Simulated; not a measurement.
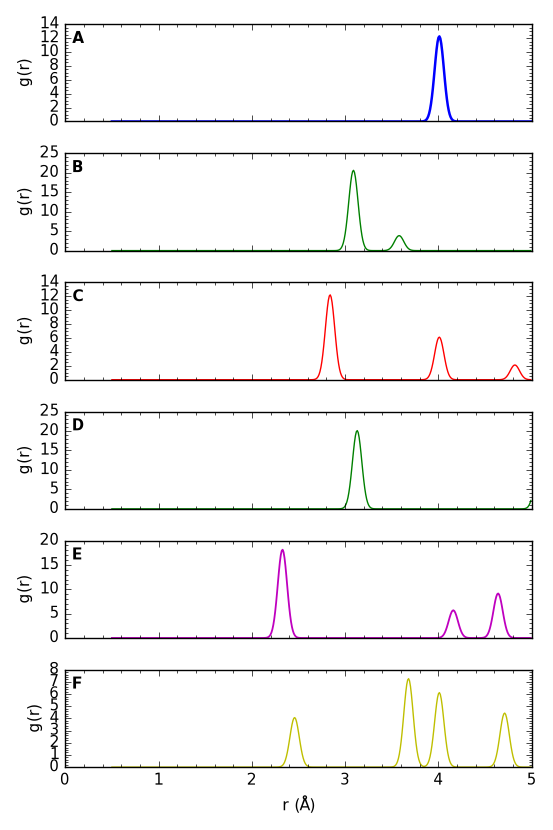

Element-resolved g(r), computed from the atomic positions of YSi₂Ni₂, each distance broadened by a Gaussian of σ = 0.05 Å. It is based on the geometry relaxed at fixed volume with DFT PBE, scalar-relativistic, plane waves, PAW.

```
Y Si Ni
1.0
     4.01201    0.00000    0.00000
     0.00000    4.01201    0.00000
     0.00000    0.00000    9.63038
Y Si Ni
2 4 4
Direct
  0.00000 0.00000 0.00000
  0.50000 0.50000 0.50000
  0.00000 0.00000 0.37207
  0.50000 0.50000 0.12793
  0.50000 0.50000 0.87207
  0.00000 0.00000 0.62793
  0.00000 0.50000 0.25000
  0.50000 0.00000 0.25000
  0.50000 0.00000 0.75000
  0.00000 0.50000 0.75000
```

Question: Which pair of elements belongs to which panel?

Answer: panel A is Y–Y (first distance 4.01 Å); panel B is Y–Si (first distance 3.09 Å); panel C is Ni–Ni (first distance 2.84 Å); panel D is Y–Ni (first distance 3.13 Å); panel E is Si–Ni (first distance 2.33 Å); panel F is Si–Si (first distance 2.46 Å).

Question: Tabulate the first and second shells, merging distances less than 0.12 Å apart and averaging over sites.

Answer:
| pair | first shell (Å) | neighbours in it | second shell (Å) | neighbours in the second |
| --- | --- | --- | --- | --- |
| Y–Y | 4.01 | 4 Y per Y | beyond the range | – |
| Y–Si | 3.09 | 8 Si per Y | 3.58 | 2 |
| Ni–Ni | 2.84 | 4 Ni per Ni | 4.01 | 4 |
| Y–Ni | 3.13 | 8 Ni per Y | beyond the range | – |
| Si–Ni | 2.33 | 4 Ni per Si | 4.16 | 4 |
| Si–Si | 2.46 | 1 Si per Si | 3.68 | 4 |

Run time: the PBE fixed-volume relaxation behind this (5 atoms in its input) took 1.8 min (wall time) on one thread (processor not recorded). The program was a development build.
